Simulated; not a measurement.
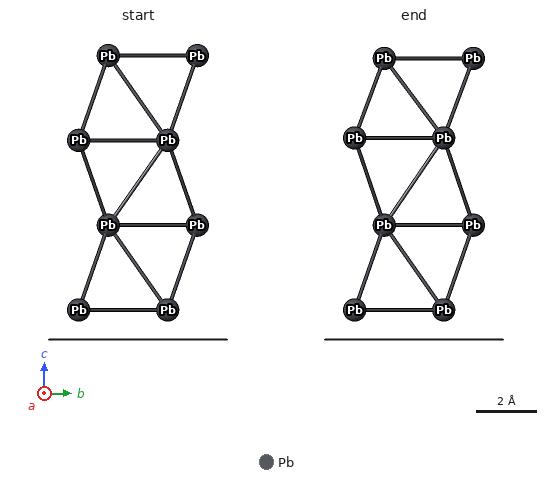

The structure of a slab of composition Pb (cut from the P6_3/mmc phase) before (left) and after (right) a constrained relaxation, at one scale.

A ball-and-stick model of the 2 × 2 repeat of the cell, outlined in the plane, without the vacuum, seen along the a axis.

Case: clean slab, lower half held. The slab is the (0 0 1) face of Pb. 2 atoms are held fixed.

Method: DFT PBEsol, scalar-relativistic, plane waves, PAW. Set-up: plane-wave cutoff 420 eV; k-point mesh 9 × 9 × 1; occupations gaussian; smearing width 0.1 eV; no spin polarisation; dipole correction; atoms relaxed in a fixed cell; force threshold 0.03 eV/Å; at most 70 steps.

> What changed between the two?

The energy falls by 34.2 meV per cell of the calculation in 2 geometry steps. Largest force component left free by the constraints: 0.38 eV/Å at the start, 0.0025 eV/Å at the end. A Pb atom moves most: 0.095 Å along the normal (−c). The cell doesn't change. Near-neighbour distances that change, for instance: Pb–Pb 3.496 → 3.351 Å, Pb–Pb 3.496 → 3.564 Å.

Timing: a run of the PBEsol relaxation behind this (4 atoms in its input) needed 30 s (wall time) on one thread (processor not recorded). The program was a development build.
